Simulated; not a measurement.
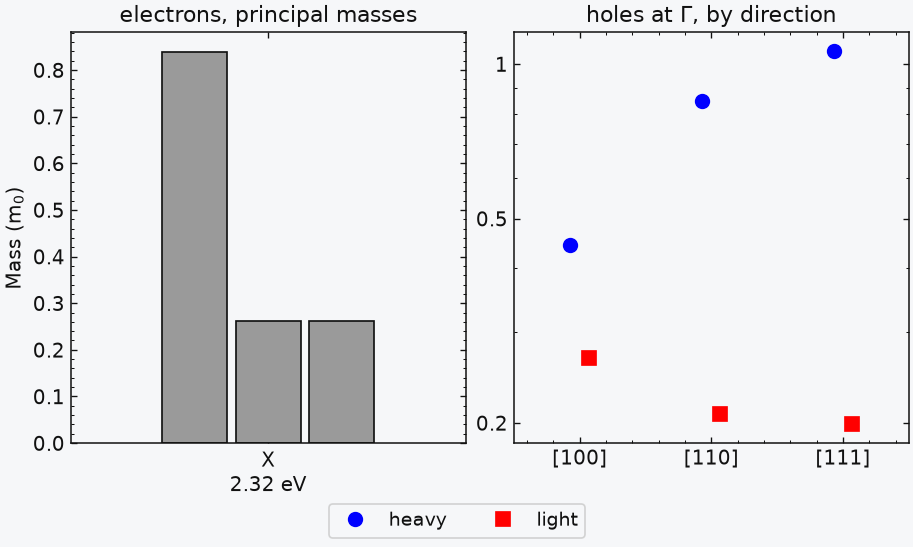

Effective masses at the band extrema of zincblende BeSe, space group F-43m, 2 atoms in the primitive cell, in a cell relaxed beforehand (cubic a = 5.128 Å), in units of the free-electron mass, from finite differences of the levels. Left, the three principal masses of each conduction valley, with its energy above the valence top; right, the masses of the bands that meet at the valence top. Each mass comes from the mean inverse mass of a pair of spin states, which spin-orbit coupling splits away from the extremum where the crystal has no centre of inversion.

Level of theory: PBEsol, all-electron LAPW, spin-orbit coupling, no magnetisation, 8×8×8 k mesh.

What are the masses of the lowest valley?

Answer. It lies at X, 2.32 eV above the valence top, with one mass of 0.839 and two of 0.261. Its 3 equivalent valleys give a density-of-states mass N^(2/3) (m1 m2 m3)^(1/3) = 0.801, and averaged over them a conductivity mass 3/(1/m1 + 1/m2 + 1/m3) = 0.339.

How do the hole masses depend on direction?

Answer. Along [100] 0.444 and 0.268; along [110] 0.849 and 0.208; along [111] 1.06 and 0.199. In the Luttinger form that is γ1 = 2.99, γ2 = 0.37 and γ3 = 1.02.

Not shown: a further valence band at Γ, 0.446 eV under the top.

LDA, GGA and most meta-GGA functionals understate gaps. An understated gap makes light masses too light.

Run time: the run behind this (2 atoms in its input) took 36 s of wall time on one thread of Arm Neoverse V1, with a peak memory of 0.34 GiB. Command: `dft run input.yaml --threads 1 --pin off --max-ram 3072MiB --backend cpu --events-out ev --progress --plain --runs-dir out`. The host was shared with other jobs. The program was a development build.
